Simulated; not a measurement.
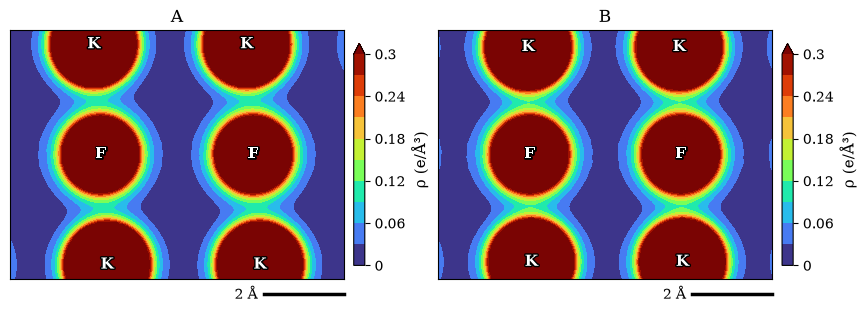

KF. The valence charge density (pseudo) of two cells that differ in size and shape, on the (101̄) plane of each (indices in the axes of the calculation cell), at one length scale and on one colour scale; one has 19.3 and the other 20.9 Å³ an atom.

Theory: DFT PBE, scalar-relativistic, plane waves, PAW.

The density is the valence pseudo-density of a PAW calculation; it isn't the true density close to the nuclei.

### Which panel shows the smaller cell, and what does the compression change?

Panel B is the smaller cell, by 8 % in volume. From the larger cell to the smaller, the shortest K–F contact goes from 2.76 to 2.68 Å, and the density at its midpoint from 0.1 to 0.12 e/Å³; the pressure goes from −1.3 to 1.0 GPa; the Kohn–Sham gap goes from 5.7 eV to 6.1 eV.

Two timed runs behind this (PBE single point; inputs of 2 atoms) took 1.5 s of wall time each, on one thread of Intel Xeon 6975P-C (Granite Rapids). The hosts were shared with other jobs. The program was a development build.
